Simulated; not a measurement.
## Geometry relaxation, with input and output: WO₂ (part 1 of 2)

WO₂ (P4₂/mnm, 6 atoms in the cell), computed with DFT PBE, scalar-relativistic, plane waves, PAW, no spin polarisation.

The structure derives from a Materials Project entry. It belongs to a series of runs on one base structure; here: volume × 0.97, shape and atoms relaxed.

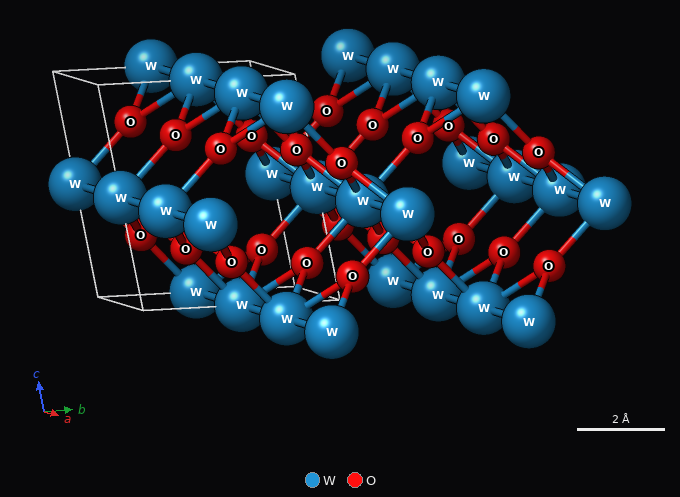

Fig. 1: The starting structure (ball-and-stick view of the cell of the calculation, repeated 3 × 2 × 1, seen slightly off an axis). Near neighbours in the crystal (not all of them lie inside the picture): W has 6 O at 1.96 to 2.04 Å and 2 W at 2.67 Å; O has 3 W at 1.96 to 2.04 Å.

Summary

- outcome: converged
- space group (tolerance 0.01 Å): P4₂/mnm (136)
- electrons treated: 52
- free energy: −23040.5675 eV
- Fermi energy: 14.732 eV
- gap on the k-point mesh: none (metallic)
- pressure: 9.41 GPa
- final volume: 65.39 Å³
- largest force (length of the vector) at the end: 0.005 eV/Å
- final cell: a = 2.668 Å, b = 4.950 Å, c = 5.624 Å, α = 90.00°, β = 118.32°, γ = 90.00°
- hardware: 1 thread of AMD EPYC (Zen 3), 189 GiB of memory available, shared host
- wall time: 2.7 min
- peak memory: 0.75 GiB

Notes

The program warns: the structure was made exactly symmetric. Spin–orbit coupling is left out, which matters for W. The cell is under a pressure of 9.4 GPa at this level, so it is not at its equilibrium volume.

Input file
```yaml
crystal:
  lattice:
    - [2.6726541218, 0.0, -0.0086380355]
    - [0.0, 4.946206729, 0.0]
    - [-2.6566674577, 0.0, 4.9549420275]
  atoms:
    - { symbol: W, position: [0.0, 0.5, 0.0] }
    - { symbol: W, position: [0.0, 0.0, 0.5] }
    - { symbol: O, position: [0.7195144486, 0.7195461364, 0.2195143046] }
    - { symbol: O, position: [0.2804855514, 0.2195461364, 0.2804856954] }
    - { symbol: O, position: [0.2804855514, 0.2804538636, 0.7804856954] }
    - { symbol: O, position: [0.7195144486, 0.7804538636, 0.7195143046] }
basis:
  ecutwfc: 420
kpoints:
  mp_grid: { grid: [14, 8, 14] }
hamiltonian:
  xc: pbe
scf:
  occupations: { method: gaussian, width: 0.1 }
output:
  forces: true
  stress: true
  eigenvalues: true
relax:
  adjacent_minimum: "off"
  f_tol: 0.01
  max_steps: 30
  cell: { stress_tol: 0.1, fix: [volume] }
```

Run as:
```bash
dft run input.yaml --threads 1 --pin off --max-ram 2560MiB --backend cpu --events-out ev --progress --plain --runs-dir out
```

The program's output
```
Warning: the atoms were moved onto the symmetric positions of the space group found under crystal.symmetry.tolerance 1.0e-5 (fractional; no operation is sought that the atoms, as they stand in a round, miss by more than twice it, and no atom is moved by as much as it), and the run uses the moved positions. Before a round's move an operation carried an atom to 7.70e-7 Å from where it should land, the largest such distance. Atom 2 (counting from 0) moved farthest, by 3.85e-7 Å; the longest move in fractions of the cell, of whichever atom, is 0.01 of the tolerance, in 1 round. To run the atoms as typed, lower crystal.symmetry.tolerance until the operations that they miss are no longer found, or set crystal.symmetry.detect: false (a key that needs symmetry detection or time reversal refuses this as the deck is read). The positions used, in the order of the run's atom list: position: [0.0, 0.5, 0.0]; position: [0.0, 0.0, 0.5]; position: [0.7195143046, 0.7195461364, 0.2195143046]; position: [0.2804856954, 0.2195461364, 0.2804856954]; position: [0.2804856954, 0.2804538636, 0.7804856954]; position: [0.7195143046, 0.7804538636, 0.7195143046]; The lattice was moved too: crystal.lattice misses the space group found at crystal.symmetry.tolerance 1.0e-5 in a digit that the deck types, which is why this is a warning: making the lattice exact moves one of its numbers by a whole unit of that number's last typed decimal, or more. The operation that it misses by the most changes a squared length by the fraction 7.17e-8. The run uses the lattice that is a stretch of the typed one, with no rotation, onto the one that keeps every operation to a double's rounding (on a very oblique basis the stretch itself rounds by more); the deck's lattice vector that moved farthest moved by 1.01e-7 Å. To run the lattice as typed, set crystal.symmetry.tolerance under 7.17e-8, the least fraction by which an operation that the lattice misses changes a squared length (the same key also sets how far an atom may lie from its image, so lowering it can lose operations that the atoms keep only within it), or set crystal.symmetry.detect: false, as for the atoms. crystal.lattice made exact, in Å and degrees: [[2.672654121645068, 1.0644087306171434e-23, -0.008638083436707626], [1.9698305113380222e-23, 4.946206729, -1.2733266712867344e-25], [-2.656667546261945, -1.0707755468421357e-23, 4.9549420757234435]]. Pasted over the deck's crystal.lattice, beside positions in fractional coordinates, it runs the same cell (given as lengths and angles, that cell in the form's own orientation, a rigid turn of the misfit's size from the one run here, for which a checkpoint.post_process_only pass over this run's state can be refused: where this run relaxes nothing, give such a pass this deck's own crystal.lattice, as typed; behind a relaxation, as crystal.lattice, the state's own cell, identity.cell in its checkpoint.json), and a matrix so pasted ends this notice, except on a very skew basis of the lattice, where the rounding of the pasted numbers themselves can read as a misfit: the cell is then moved again, and that move is told again. The lattice as run is in this notice's lattice.as_run_ang field (Run.prep()["deck_notices"] in Python, the deck_notice line of an events file, deck_notices of dft run --dry-run=json, or deck_notices in record.json in the deck's checkpoint.write directory).
Engine: dft, x86_64-unknown-linux-gnu
Pseudopotentials: kind: paw
Pseudopotential: W, paw, valence charge 14, recommended cutoff 420 eV (normal), W.paw
Pseudopotential: O, paw, valence charge 6, recommended cutoff 420 eV (normal), O.paw
Functional definition: PBE
  parameter kappa = 0.804
  parameter beta = 0.06672455060314922
  exchange = pbe_x(kappa = kappa, mu = beta*pi^2/3)
  correlation = pbe_c(beta = beta)
Crystal: 6 atoms, lattice volume = 65.388 Å³
Basis set: ecut = 420 eV, 1301 PW (Γ), exchange–correlation on 36×72×80 points (8 copies of the dense FFT grid, shifted against one another)
Bands: 32, of which v1, the nominal top of the filled ones, is band 26 counted from 1 (25 counted from 0)
Symmetry: 8 space group operations
Space group: Pnnm (ITA 58), of the structure as read, at distance tolerance 4.0e-5 Å
k-points: 320 of 1568
Non-local potential: W, projectors of the file, l = 0: 3, l = 1: 2, l = 2: 2, l = 3: 1
Non-local potential: O, projectors of the file, l = 0: 2, l = 1: 2, l = 2: 1
PAW form: soft (Blöchl's): semilocal exchange-correlation on the pseudo side does not see the compensation charge
PAW one-centre angular grid: W, 590 points (default); XC on 64 Gauss nodes
PAW one-centre angular grid: O, 110 points (default); XC on 64 Gauss nodes
Initial density: superposition of atomic densities (neutral atoms: chi_scale 0, normalization atom), corrected by the library's trained network
Initial wavefunctions: pseudopotential atomic-orbital guess
Functional: x = pbe(κ = 0.804, μ = 0.2195149727645171), c = pbe(β = 0.06672455060314922)
SCF iter   1: F=—  HF=-23040.566400 eV  |F-HF|=—  |Δ(HF+E_count)|=         —  Δρ=5.01e-3  dr2=9.50e-3  ethr=1.77e-3  ⟨swp⟩=5.8  Hψ=43605  notcnv=0
preconditioner: auto → LDOS  [metal: Δε(μ)=0.000 eV  Ē_g=11.452 eV  σ=0.100 eV  W_gap=0.00  n_scr=14 (ndim 8)  ℏωp=27.6 eV  f_vac=0.047  D(μ)=1.31/eV (n_scr^D=8)  β→1.0]
SCF iter   2: F=—  HF=-23040.567501 eV  |F-HF|=—  |Δ(HF+E_count)|=   1.10e-3  Δρ=1.86e-3  dr2=1.76e-3  ethr=1.83e-5  ⟨swp⟩=2.1  Hψ=21014  notcnv=0  defer=3
SCF iter   3: F=—  HF=-23040.566830 eV  |F-HF|=—  |Δ(HF+E_count)|=   6.70e-4  Δρ=2.77e-4  dr2=2.82e-5  ethr=3.38e-6  ⟨swp⟩=2.4  Hψ=17470  notcnv=0  defer=3
SCF iter   4: F=—  HF=-23040.566804 eV  |F-HF|=—  |Δ(HF+E_count)|=   2.61e-5  Δρ=1.35e-4  dr2=7.91e-6  ethr=5.43e-8  ⟨swp⟩=2.0  Hψ=15506  notcnv=0  defer=3
iter 5 did not close the SCF: its close was put off for the readings that it lacked (scf_convergence_deferred on its scf_iter line)
SCF iter   5: F=-23040.566803 eV  HF=-23040.566803 eV  |F-HF|=1.18e-7  |Δ(HF+E_count)|=   1.65e-6  Δρ=1.56e-5  dr2=7.11e-8  ethr=1.52e-8  ⟨swp⟩=2.0  Hψ=15194  notcnv=0  defer=3
SCF iter   6: F=-23040.566803 eV  HF=-23040.566803 eV  |F-HF|=9.40e-9  |Δ(HF+E_count)|=   1.41e-7  Δρ=3.85e-6  dr2=4.12e-9  ethr=1.37e-10  ⟨swp⟩=7.0  Hψ=47017  notcnv=0
SCF 1 converged in 6 iterations: F = -23040.566803 eV  dr2 = 4.12e-9
  greatest PAW one-centre occupation: 1.000 electrons in one spin orbital (limit 2), on the W atom at site 1 (counted from 0), in its partial waves of l = 0
relax step   1: F+E_penalty+E_count = -23040.56680280 eV  Δ(F+E_penalty+E_count) = +0.000e0 eV  max|allowed force component| = 6.012e-2 eV/Å  Δτ_max = 0.0000 Å  P = +9.536 GPa  Ω = 65.388 Å³  fix = [volume]  reactions: volume +9.536 GPa  (6 SCF iters, dr2 threshold 1.00e-7 eV, accepted)
Basis set: ecut = 420 eV, 1333 PW (Γ), exchange–correlation on 36×72×80 points (8 copies of the dense FFT grid, shifted against one another)
Initial density: handed on by an earlier stage of this run
Initial wavefunctions: those handed on with the density
iter 1 solved again at ethr=5.05e-7 eV; its pass at ethr=3.10e-3 eV (dr2=2.63e-4 eV) is discarded
SCF iter   1: F=—  HF=-23040.567538 eV  |F-HF|=—  |Δ(HF+E_count)|=         —  Δρ=9.39e-4  dr2=3.88e-4  ethr=5.05e-7  ⟨swp⟩=3.2  Hψ=59574  notcnv=0
preconditioner: auto → LDOS  [metal: Δε(μ)=0.015 eV  Ē_g=11.422 eV  σ=0.100 eV  W_gap=0.08  n_scr=14 (ndim 8)  ℏωp=27.6 eV  f_vac=0.052  D(μ)=1.28/eV (n_scr^D=8)  β→1.0]
SCF iter   2: F=—  HF=-23040.567409 eV  |F-HF|=—  |Δ(HF+E_count)|=   1.29e-4  Δρ=4.18e-4  dr2=8.43e-5  ethr=5.05e-7  ⟨swp⟩=2.0  Hψ=18570  notcnv=0
SCF iter   3: F=—  HF=-23040.567374 eV  |F-HF|=—  |Δ(HF+E_count)|=   3.52e-5  Δρ=5.47e-5  dr2=1.39e-6  ethr=1.62e-7  ⟨swp⟩=2.0  Hψ=17942  notcnv=0
SCF iter   4: F=-23040.567374 eV  HF=-23040.567374 eV  |F-HF|=2.98e-7  |Δ(HF+E_count)|=   1.23e-7  Δρ=2.75e-5  dr2=3.56e-7  ethr=8.43e-10  ⟨swp⟩=6.5  Hψ=45717  notcnv=0
SCF 2 converged in 4 iterations: F = -23040.567374 eV  dr2 = 3.56e-7
relax step   2: F+E_penalty+E_count = -23040.56737387 eV  Δ(F+E_penalty+E_count) = -5.711e-4 eV  max|allowed force component| = 1.170e-2 eV/Å  Δτ_max = 0.0035 Å  P = +9.382 GPa  Ω = 65.388 Å³  energy of the carried Pulay correction = +9.935e-17 eV  fix = [volume]  reactions: volume +9.382 GPa  (4 SCF iters, dr2 threshold 4.38e-7 eV, accepted)
iter 1 solved again at ethr=4.05e-8 eV; its pass at ethr=3.10e-3 eV (dr2=2.11e-5 eV) is discarded
SCF iter   1: F=—  HF=-23040.567659 eV  |F-HF|=—  |Δ(HF+E_count)|=         —  Δρ=3.20e-4  dr2=5.01e-5  ethr=4.05e-8  ⟨swp⟩=3.0  Hψ=60141  notcnv=0
eigensolver tolerance schedule calibrated: the retry pair's looser diagonalisation under-reported the residual by θ = 0.58 (0.12/decade); ethr = c·dr2/N_el runs at the constant in force after the calibration composes with the one it found (an armed cap, an earlier calibration), c = 7.1e-2
preconditioner: auto → LDOS  [metal: Δε(μ)=0.007 eV  Ē_g=11.423 eV  σ=0.100 eV  W_gap=0.04  n_scr=14 (ndim 8)  ℏωp=27.6 eV  f_vac=0.052  D(μ)=1.29/eV (n_scr^D=8)  β→1.0]
SCF iter   2: F=—  HF=-23040.567607 eV  |F-HF|=—  |Δ(HF+E_count)|=   5.14e-5  Δρ=1.70e-4  dr2=1.65e-5  ethr=4.05e-8  ⟨swp⟩=2.0  Hψ=18592  notcnv=0
SCF iter   3: F=-23040.567600 eV  HF=-23040.567601 eV  |F-HF|=3.55e-7  |Δ(HF+E_count)|=   6.57e-6  Δρ=3.14e-5  dr2=4.47e-7  ethr=8.20e-10  ⟨swp⟩=5.2  Hψ=53264  notcnv=0
SCF 3 converged in 3 iterations: F = -23040.567600 eV  dr2 = 4.47e-7
relax step   3: F+E_penalty+E_count = -23040.56760015 eV  Δ(F+E_penalty+E_count) = -2.263e-4 eV  max|allowed force component| = 3.254e-3 eV/Å  Δτ_max = 0.0002 Å  P = +9.413 GPa  Ω = 65.388 Å³  energy of the carried Pulay correction = +1.987e-16 eV  fix = [volume]  reactions: volume +9.413 GPa  (3 SCF iters, dr2 threshold 6.00e-7 eV, accepted)
Initial wavefunctions: pseudopotential atomic-orbital guess (no wavefunctions were taken with the density)
iter 1 solved again at ethr=1.10e-8 eV; its pass at ethr=3.10e-3 eV (dr2=5.73e-6 eV) is discarded
SCF iter   1: F=—  HF=-23040.567584 eV  |F-HF|=—  |Δ(HF+E_count)|=         —  Δρ=3.54e-5  dr2=4.65e-7  ethr=1.10e-8  ⟨swp⟩=4.1  Hψ=78435  notcnv=0
preconditioner: auto → LDOS  [metal: Δε(μ)=0.004 eV  Ē_g=11.423 eV  σ=0.100 eV  W_gap=0.02  n_scr=14 (ndim 8)  ℏωp=27.6 eV  f_vac=0.052  D(μ)=1.29/eV (n_scr^D=8)  β→1.0]
SCF iter   2: F=—  HF=-23040.567544 eV  |F-HF|=—  |Δ(HF+E_count)|=   3.99e-5  Δρ=3.55e-5  dr2=6.24e-7  ethr=8.94e-10  ⟨swp⟩=2.0  Hψ=16330  notcnv=0
SCF iter   3: F=—  HF=-23040.567544 eV  |F-HF|=—  |Δ(HF+E_count)|=   1.54e-7  Δρ=2.24e-6  dr2=2.05e-9  ethr=8.94e-10  ⟨swp⟩=2.0  Hψ=15606  notcnv=0
SCF iter   4: F=-23040.567544 eV  HF=-23040.567544 eV  |F-HF|=8.00e-11  |Δ(HF+E_count)|=  6.91e-11  Δρ=4.31e-7  dr2=1.01e-10  ethr=1.00e-12  ⟨swp⟩=6.5  Hψ=46014  notcnv=0
SCF 4 converged in 4 iterations: F = -23040.567544 eV  dr2 = 1.01e-10
relax step   4: F+E_penalty+E_count = -23040.56754384 eV  Δ(F+E_penalty+E_count) = +5.631e-5 eV  max|allowed force component| = 3.202e-3 eV/Å  Δτ_max = 0.0000 Å  P = +9.412 GPa  Ω = 65.388 Å³  fix = [volume]  reactions: volume +9.412 GPa  stress off target by 3.74e-2 GPa on what of the cell is left free  SCF on the basis re-selected at this cell (its energy is not comparable with the rows above)  (4 SCF iters)
```
